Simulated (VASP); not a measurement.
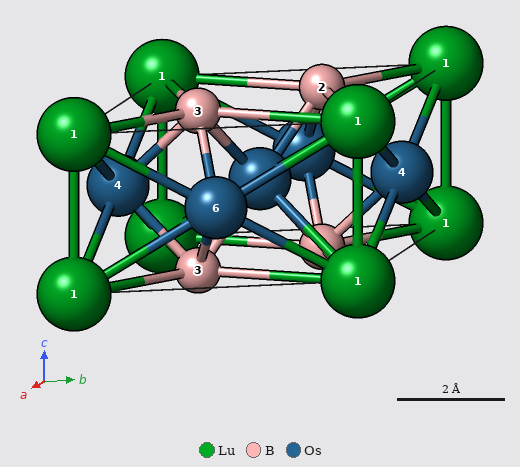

Fig. 1: The structure (ball-and-stick view of the cell of the calculation, seen slightly off an axis; atoms are numbered from 1 in the order of the input). An atom can appear more than once, as a periodic image.

## Efg calculation of LuOs₃B₂ (part 1 of 2)

System: LuOs₃B₂ (P6/mmm, 6 atoms in the cell).
Method: Kohn-Sham DFT of a periodic cell, PBE, VASP PAW PBE potentials, recommended, no spin polarisation (VASP 6.6.1).

The structure derives from an entry of the Crystallography Open Database. It belongs to a series of runs on one base structure; here: datasets made for the crystal in place of LAPW.

**OSZICAR**
```
N       E                     dE             d eps       ncg     rms          rms(c)
DAV:   1     0.387264340745E+03    0.38726E+03   -0.23025E+04  3736   0.430E+03
DAV:   2     0.386633414927E+01   -0.38340E+03   -0.36546E+03  2972   0.728E+02
DAV:   3    -0.534800158148E+02   -0.57346E+02   -0.54616E+02  2848   0.161E+02
DAV:   4    -0.584030400508E+02   -0.49230E+01   -0.47837E+01  3532   0.456E+01
DAV:   5    -0.586213891171E+02   -0.21835E+00   -0.21768E+00  3984   0.831E+00    0.379E+01
DAV:   6    -0.540046093813E+02    0.46168E+01   -0.23706E+01  3672   0.243E+01    0.937E+00
DAV:   7    -0.536317142118E+02    0.37290E+00   -0.21455E+00  4060   0.373E+01    0.771E+00
DAV:   8    -0.535447837206E+02    0.86930E-01   -0.39088E-01  3880   0.826E+00    0.237E+00
DAV:   9    -0.535381188655E+02    0.66649E-02   -0.50998E-02  3976   0.222E+00    0.395E-01
DAV:  10    -0.535385448656E+02   -0.42600E-03   -0.42409E-03  3880   0.645E-01    0.169E-01
DAV:  11    -0.535384891942E+02    0.55671E-04   -0.64577E-04  4156   0.489E-01    0.306E-02
DAV:  12    -0.535384839237E+02    0.52706E-05   -0.73907E-05  3704   0.861E-02    0.121E-02
DAV:  13    -0.535384831193E+02    0.80437E-06   -0.75319E-06  4248   0.230E-02    0.362E-03
DAV:  14    -0.535384824810E+02    0.63828E-06   -0.64452E-07  3920   0.769E-03    0.119E-03
DAV:  15    -0.535384824521E+02    0.28913E-07   -0.80594E-08  3944   0.174E-03    0.411E-04
DAV:  16    -0.535384824020E+02    0.50091E-07   -0.41161E-09  1624   0.137E-03    0.158E-04
DAV:  17    -0.535384823818E+02    0.20276E-07   -0.21072E-09  1556   0.378E-04    0.542E-05
DAV:  18    -0.535384823810E+02    0.76216E-09   -0.83414E-10  1532   0.369E-04
   1 F= -.53538482E+02 E0= -.53501071E+02  d E =-.748222E-01
```

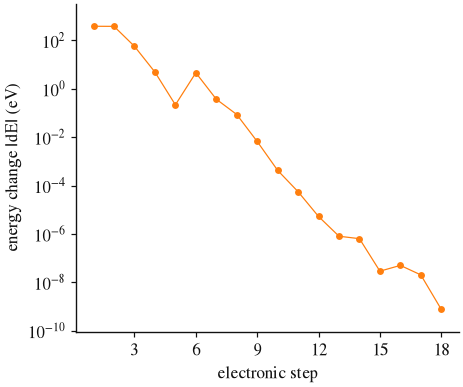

Fig. 2: Convergence of the self-consistent field: energy change |dE| against the electronic step. It takes 18 electronic steps. The density is held fixed in the first few steps, and dE rises again when its update begins.

**Parts of OUTCAR**
```
PREC = Accurate
   ENCUT = 520
   EDIFF = 1E-8
   ISMEAR = -1
   LREAL = False
   LASPH = True
   NELM = 100
   ISIF = 2
   GGA = PE

 ion  position               nearest neighbor table
   1  0.000  0.000  0.000-   6 3.13   6 3.13   6 3.13   6 3.13   5 3.13   5 3.13   5 3.13   5 3.13
                             4 3.13   4 3.13   4 3.13   4 3.13
   2  0.333  0.667  0.000-   4 2.20   4 2.20   6 2.20   6 2.20   5 2.20   5 2.20
   3  0.667  0.333  0.000-   4 2.20   4 2.20   6 2.20   6 2.20   5 2.20   5 2.20
   4  0.500  0.000  0.500-   2 2.20   3 2.20   2 2.20   3 2.20   5 2.73   5 2.73   6 2.73   6 2.73
                             1 3.13   1 3.13   1 3.13   1 3.13
   5  0.500  0.500  0.500-   2 2.20   3 2.20   2 2.20   3 2.20   4 2.73   4 2.73   6 2.73   6 2.73
                             1 3.13   1 3.13   1 3.13   1 3.13
   6  0.000  0.500  0.500-   2 2.20   3 2.20   2 2.20   3 2.20   4 2.73   4 2.73   5 2.73   5 2.73
                             1 3.13   1 3.13   1 3.13   1 3.13

  LATTYP: Found a hexagonal cell.
 ALAT       =     5.4550006159
 C/A-ratio  =     0.5616864627

  Lattice vectors:

 A1 = (   5.4550006159,   0.0000000000,   0.0000000000)
 A2 = (  -2.7275003079,   4.7241691110,   0.0000000000)
 A3 = (   0.0000000000,   0.0000000000,   3.0640000000)

Analysis of symmetry for initial positions (statically):
=====================================================================
 Subroutine PRICEL returns:
 Original cell was already a primitive cell.

 Routine SETGRP: Setting up the symmetry group for a
 hexagonal supercell.

 Subroutine GETGRP returns: Found 24 space group operations
 (whereof 24 operations were pure point group operations)
 out of a pool of 24 trial point group operations.

The static configuration has the point symmetry D_6h.

Analysis of symmetry for dynamics (positions and initial velocities):
=====================================================================
 Subroutine PRICEL returns:
 Original cell was already a primitive cell.

 Routine SETGRP: Setting up the symmetry group for a
 hexagonal supercell.

 Subroutine GETGRP returns: Found 24 space group operations
 (whereof 24 operations were pure point group operations)
 out of a pool of 24 trial point group operations.

The dynamic configuration has the point symmetry D_6h.

 Subroutine INISYM returns: Found 24 space group operations
 (whereof 24 operations are pure point group operations),
 and found     1 'primitive' translations

----------------------------------------------------------------------------------------

                                     Primitive cell

  volume of cell :      78.9603

  direct lattice vectors                    reciprocal lattice vectors
     5.455000616  0.000000000  0.000000000     0.183318036  0.105838718  0.000000000
    -2.727500308  4.724169111  0.000000000     0.000000000  0.211677435  0.000000000
     0.000000000  0.000000000  3.064000000     0.000000000  0.000000000  0.326370757

  length of vectors
     5.455000616  5.455000616  3.064000000     0.211677435  0.211677435  0.326370757

  position of ions in fractional coordinates (direct lattice)
     0.000000000  0.000000000  0.000000000
     0.333333333  0.666666667  0.000000000
     0.666666667  0.333333333  0.000000000
     0.500000000  0.000000000  0.500000000
     0.500000000  0.500000000  0.500000000
     0.000000000  0.500000000  0.500000000

  ion indices of the primitive-cell ions
   primitive index   ion index
                 1           1
                 2           2
                 3           3
                 4           4
                 5           5
                 6           6

----------------------------------------------------------------------------------------

 KPOINTS: regular mesh

Automatic generation of k-mesh.
 Grid dimensions read from file:
 generate k-points for:    6    6    9

 Generating k-lattice:

  Cartesian coordinates                     Fractional coordinates (reciprocal lattice)
     0.030553006  0.017639786  0.000000000     0.166666667  0.000000000  0.000000000
     0.000000000  0.035279573  0.000000000     0.000000000  0.166666667  0.000000000
     0.000000000  0.000000000  0.036263417     0.000000000  0.000000000  0.111111111

  Length of vectors
     0.035279573  0.035279573  0.036263417

  Shift w.r.t. Gamma in fractional coordinates (k-lattice)
     0.000000000  0.000000000  0.000000000

 Subroutine IBZKPT returns following result:
 ===========================================

 Found     35 irreducible k-points:

 Following reciprocal coordinates:
            Coordinates               Weight
  0.000000  0.000000  0.000000      1.000000
  0.166667 -0.000000  0.000000      6.000000
  0.333333 -0.000000  0.000000      6.000000
  0.500000  0.000000  0.000000      3.000000
  0.166667  0.166667  0.000000      6.000000
  0.333333  0.166667  0.000000     12.000000
  0.333333  0.333333  0.000000      2.000000
  0.000000  0.000000  0.111111      2.000000
  0.166667 -0.000000  0.111111     12.000000
  0.333333 -0.000000  0.111111     12.000000
  0.500000  0.000000  0.111111      6.000000
  0.166667  0.166667  0.111111     12.000000
  0.333333  0.166667  0.111111     24.000000
  0.333333  0.333333  0.111111      4.000000
  0.000000  0.000000  0.222222      2.000000
  0.166667 -0.000000  0.222222     12.000000
  0.333333 -0.000000  0.222222     12.000000
  0.500000  0.000000  0.222222      6.000000
  0.166667  0.166667  0.222222     12.000000
  0.333333  0.166667  0.222222     24.000000
  0.333333  0.333333  0.222222      4.000000
  0.000000  0.000000  0.333333      2.000000
  0.166667 -0.000000  0.333333     12.000000
  0.333333 -0.000000  0.333333     12.000000
 [... further k-points ...]
   k-points           NKPTS =     35   k-points in BZ     NKDIM =     35   number of bands    NBANDS=     36
   number of dos      NEDOS =    301   number of ions     NIONS =      6
   total plane-waves  NPLWV =  42336
   dimension x,y,z NGX =    42 NGY =   42 NGZ =   24
   dimension x,y,z NGXF=    84 NGYF=   84 NGZF=   48
   ions per type =               1   2   3
   NGX,Y,Z   is equivalent  to a cutoff of  12.80, 12.80, 13.02 a.u.
   NGXF,Y,Z  is equivalent  to a cutoff of  25.60, 25.60, 26.04 a.u.
 SYSTEM =  unknown system
   PREC   = accura    normal or accurate (medium, high low for compatibility)
   ISTART =      0    job   : 0-new  1-cont  2-samecut
   ICHARG =      2    charge: 1-file 2-atom 10-const
   ISPIN  =      1    spin polarized calculation?
   LNONCOLLINEAR =      F non collinear calculations
   LSORBIT =      F    spin-orbit coupling
   LASPH  =      T    aspherical Exc in radial PAW
   ENCUT  =  520.0 eV  38.22 Ry    6.18 a.u.  10.14 10.14  5.70*2*pi/ulx,y,z
   NELM   =    100;   NELMIN=  2; NELMDL= -5     # of ELM steps
   EDIFF  = 0.1E-07   stopping-criterion for ELM
   LREAL  =      F    real-space projection
   EDIFFG = 0.1E-06   stopping-criterion for IOM
   NSW    =      0    number of steps for IOM
   IBRION =     -1    ionic relax: 0-MD 1-quasi-New 2-CG
   NFREE  =      0    steps in history (QN), initial steepest desc. (CG)
   ISIF   =      2    stress and relaxation
   ISYM   =      2    0-nonsym 1-usesym 2-fastsym
   POTIM  = 0.5000    time-step for ionic-motion
   TEBEG  =    0.0;   TEEND  =   0.0 temperature during run
   PSTRESS=    0.0 pullay stress
   NELECT =      55.0000    total number of electrons
   NUPDOWN=      -1.0000    fix difference up-down
   EMIN   =  10.00;   EMAX   =-10.00  energy-range for DOS
   EFERMI =   0.00;   METHOD = LEGACY
   ISMEAR =    -1;   SIGMA  =   0.08  broadening in eV -4-tet -1-fermi 0-gaus
   EFERMI_NEDOS =   21; number of points for ismear=-14 and -15
   IALGO  =     38    algorithm
   IMIX   =      4    mixing-type and parameters
     AMIX     =   0.40;   BMIX     =  1.00
     AMIX_MAG =   1.60;   BMIX_MAG =  1.00
  volume/ion in A,a.u.               =      13.16        88.81
  Fermi-wavevector in a.u.,A,eV,Ry     =   1.451196  2.742363 28.653457  2.105970
  Thomas-Fermi vector in A             =   2.568721
   LORBIT       =      0    0 simple, 1 ext, 2 COOP (PROOUT), +10 PAW based schemes
   GGA     = PE    functional components
   LHFCALC =     F    Hartree Fock is set to
   AEXX    =    0.0000 exact exchange contribution
   IVDW    =     0    specifies the selected vdW correction
   LEPSILON=     F    determine dielectric tensor
   LRPA    =     F    only Hartree local field effects (RPA)
 non-spin polarized calculation
  energy-cutoff  :      520.00
  volume of cell :       78.96
 maximum number of plane-waves:      2142
 NGX is ok and might be reduce to    42
   NGX = 21   NGY = 21   NGZ = 11

 number of electron      55.0000000 magnetization

 Free energy of the ion-electron system (eV)
  ---------------------------------------------------
  ext. energy  EPLUGINS =         0.00000000
  ---------------------------------------------------
  free energy    TOTEN  =       -53.53848238 eV

  energy without entropy =      -53.46366020  energy(sigma->0) =      -53.50107129

 E-fermi :   6.8423     XC(G=0): -13.0571     alpha+bet :-14.1157

 val. band max:        6.8125340364   @ k =   0.3333  -0.0000   0.2222
 cond. band min:       6.8527951305   @ k =   0.3333   0.3333   0.0000
 fundamental gap:      0.0402610940
 Fermi energy:         6.8423223862

 k-point     1 :       0.0000    0.0000    0.0000
  band No.  band energies     occupation
      1     -48.7437      2.00000
      2     -19.4125      2.00000
      3     -19.4125      2.00000
      4     -19.1676      2.00000
      5      -5.1563      2.00000
      6      -0.3160      2.00000
      7      -0.3160      2.00000
      8       0.4505      2.00000
      9       0.7023      2.00000
     10       0.8484      2.00000
     11       1.6191      2.00000
     12       2.4467      2.00000
     13       2.4467      2.00000
     14       2.5332      2.00000
     15       2.5560      2.00000
     16       2.5560      2.00000
     17       2.5700      2.00000
     18       2.6093      2.00000
     19       2.7514      2.00000
     20       2.7514      2.00000
     21       4.8802      2.00000
     22       4.8802      2.00000
     23       5.5036      2.00000
     24       5.5036      2.00000
     25       6.0967      1.99982
     26       6.0967      1.99982
     27       7.1794      0.02915
     28       7.1794      0.02915
     29       7.5490      0.00029
     30       7.9251      0.00000
     31       8.3253      0.00000
     32       9.7793      0.00000
     33      10.9226      0.00000
     34      10.9226      0.00000
     35      12.2529      0.00000
     36      12.2529      0.00000
```

Time and hardware: the VASP run behind this (6 atoms in its input) took 2.2 min on one MPI rank of Intel Xeon Platinum 8488C (Sapphire Rapids). The command was `mpirun -np 1 vasp_std > vasp.out`. The host was shared with other jobs.
